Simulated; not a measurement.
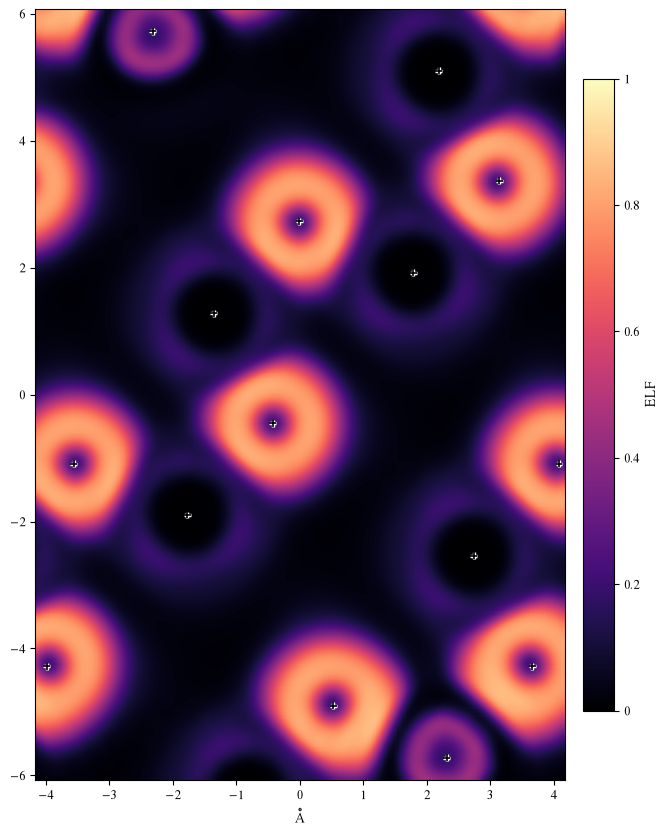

The electron localisation function on a plane through atoms (crosses mark nuclei in the plane).

These are results of DFT PBEsol, scalar-relativistic, plane waves, PAW, not measurements.

Candidates:
A. MgZn17O18 (cell with a defect), a = 7.65 Å, b = 7.65 Å, c = 7.65 Å, α = 78.63°, β = 78.63°, γ = 78.63°. 
B. Hf5ZrSi6O24 (cell with a defect), a = 6.58 Å, b = 6.58 Å, c = 10.09 Å, α = 109.04°, β = 109.04°, γ = 90.00°. 
C. Sr7Ti6GeO21 (cell with a defect), a = 6.74 Å, b = 8.70 Å, c = 8.70 Å, α = 113.58°, β = 104.96°, γ = 104.96°. Computed without spin polarisation.

Q: Which candidate gave the map?

A: Candidate A: MgZn17O18 on the (101̄) plane of the calculation cell, which holds Mg, Zn and O. Zn–O (1.98 Å): the ELF peaks at about 0.85 in the valence shell of O, 0.6 Å from its nucleus, and is about 0.25 at the midpoint: no localised pair shows between them. Mg–O (1.97 Å): the ELF peaks at about 0.85 in the valence shell of O, 0.6 Å from its nucleus, and is about 0.35 at the midpoint; an ionic contact with no shared pair.

Time and hardware: 3 timed runs behind this (PBEsol relaxation; inputs of 35 to 36 atoms) took 11 to 27 s of wall time each, on 8 threads of Arm Neoverse V1 or Arm Neoverse V2. The hosts were shared, so the times are rough. The program was a development build.
